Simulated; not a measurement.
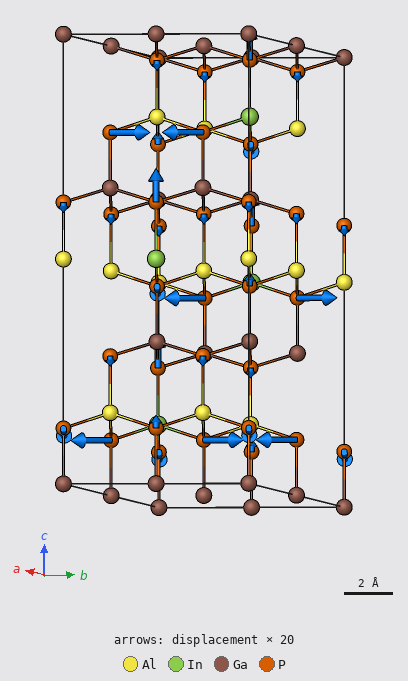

A relaxation of solid Al₃InGa₄P₈ (set up in R3m). The starting structure is drawn; blue arrows show the displacements, 20 times their true length.

Style: ball-and-stick. Shown: the conventional cell (3 times the calculation's cell), from a free direction. Lengths and directions refer to the drawn axes.

Case: 3 of 4 In sites taken by Al, cell and atoms relaxed.

Method: DFT r2SCAN, scalar-relativistic, plane waves, PAW. Set-up: plane-wave cutoff 500 eV; k-point mesh 6 × 6 × 4; occupations gaussian; smearing width 0.02 eV; no spin polarisation; cell and atoms relaxed; force threshold 0.015 eV/Å; at most 60 steps.

> Which element moves most?

Phosphorus: up to 0.099 Å, against 0.004 Å for indium.

> What did the optimiser do to the structure, and how much energy did it gain?

Over 3 accepted moves (4 points after the start) the energy falls by 19.3 meV per atom. The largest force component goes from 1.7 to 0.0061 eV/Å. The pressure goes from 0.29 to 0.00 GPa. The SCF was repeated once at an unchanged geometry on a basis and grid sized afresh for the cell, which shifted the energy by less than 0.05 meV per atom at most. The largest moves relative to the cell, 0.099 Å, are those of P atoms. Largest moves by element: P 0.099 Å, In 0.004 Å, Al 0.003 Å, Ga 0.001 Å. The drawn cell changes as follows: a = b unchanged at 7.804 Å, c 19.148 → 19.133 Å (−0.1 %); the volume changes by −0.1 %. Some distances before and after: In–P 2.399 → 2.493 Å, Al–P 2.399 → 2.357 Å, Ga–P 2.365 → 2.390 Å, Ga–P 2.383 → 2.360 Å. Bond angles that change, for instance: P–Al–P 108.8° → 104.6°, P–Ga–P 109.0° → 104.9°, In–P–Ga 110.1° → 107.0°. The space group stays R3m (No. 160). The run took 6.6 min on 2 threads of Oxide Virtual Turin-like Processor (Zen 5), on a shared host, peak memory 2.1 GiB.
